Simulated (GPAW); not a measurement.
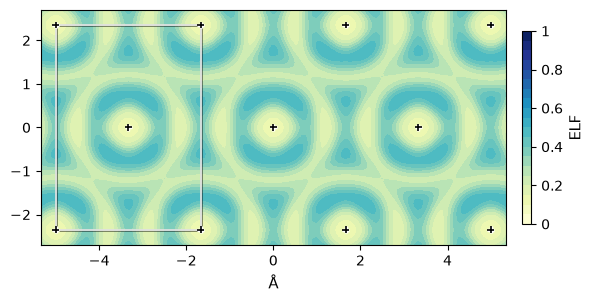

The ELF on a plane through atoms (crosses mark nuclei in the plane).

The calculation used GPAW 26.7.0, Kohn-Sham DFT of a periodic cell, PBE, GPAW PAW data sets (gpaw-data 1.2.1).

Candidates:
A. LiBr, a = 5.50 Å, b = 5.50 Å, c = 5.50 Å, α = 90.00°, β = 90.00°, γ = 90.00°. Space group Fm-3m.
B. C, a = 2.47 Å, b = 2.47 Å, c = 24.85 Å, α = 90.00°, β = 90.00°, γ = 120.00°. Space group R-3m; a structure from a database of computed crystals, not necessarily the ambient phase.
C. Nb, a = 3.33 Å, b = 3.33 Å, c = 3.33 Å, α = 90.00°, β = 90.00°, γ = 90.00°. Space group Im-3m; computed pressure about −3 GPa in this cell.

### Which system is this?

Candidate C: Nb on the (011) plane of the conventional cell, which holds Nb. Nb–Nb (2.88 Å): the ELF is about 0.25 at the midpoint: no shared electron pair shows on this line.

Run times: 3 timed runs behind this (PBE single point) took 11 s to 15 min of wall time each, on one thread of Arm Neoverse V2 or Intel Xeon Platinum 8559C (Emerald Rapids). The hosts were shared with other jobs, which can slow a run.
